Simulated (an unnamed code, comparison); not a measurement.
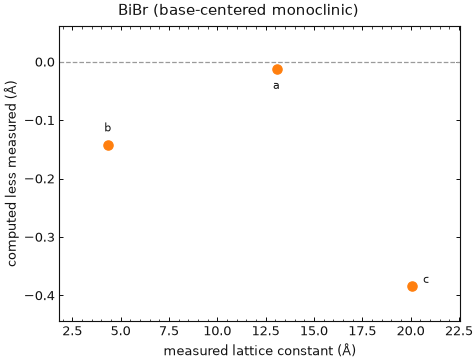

Comparison of calculated and measured values of the lattice constant for BiBr (base-centered monoclinic), space group C2/m (No. 12). The deviations are plotted against the measured values.

The measurement: bulk crystal.

The mean deviation, computed less measured, is −0.18 Å and the mean absolute deviation 0.18 Å; every computed value is too low. The largest miss is that of c: 19.68 computed against 20.06 Å measured. The values, computed (measured): a 13.05 (13.06); b 4.19 (4.34); c 19.68 (20.06).

Calculation (unnamed code): density functional and related methods for the ideal system with static nuclei, beside a published experiment.

method LDA; wave cutoff 420 eV; k mesh 10x10x2.

Keep in mind: measured value quoted from an earlier experiment; about the measurement of a: literature crystal-structure value; measurement temperature not stated; same cell edge in the same C2/m setting; measurement temperature not stated, computed with static nuclei; about the measurement of b: literature crystal-structure value; measurement temperature not stated; same cell edge along the chains in the same C2/m setting; computed with static nuclei; about the measurement of c: literature crystal-structure value; measurement temperature not stated; same stacking repeat of two layers in the same C2/m setting; computed with static nuclei.

Notes kept with the whole set of runs made for this paper; some concern runs or levels that aren't shown here:
- Cells, moduli and phonons were computed without spin-orbit coupling.
- Plain PBE (with or without D3, U or spin-orbit coupling) is not among the levels shown.
- r2SCAN is not among the levels shown.

Run times: 4 of the runs behind this (unnamed code; inputs of 16 atoms) took 3.1 s to 6.4 min of wall time each, on 8 threads of Arm Neoverse V1 or Intel Xeon Platinum 8488C (Sapphire Rapids). Of these: LDA single point, 3.1 s; LDA cell relaxation, 3.4 min. Launch command: `dft run input.yaml --threads 8 --pin off --max-ram 22528MiB --backend cpu --events-out ev --progress --plain --runs-dir out`. This isn't a like-for-like benchmark. The hosts were shared with other jobs. The unnamed code was a development build.
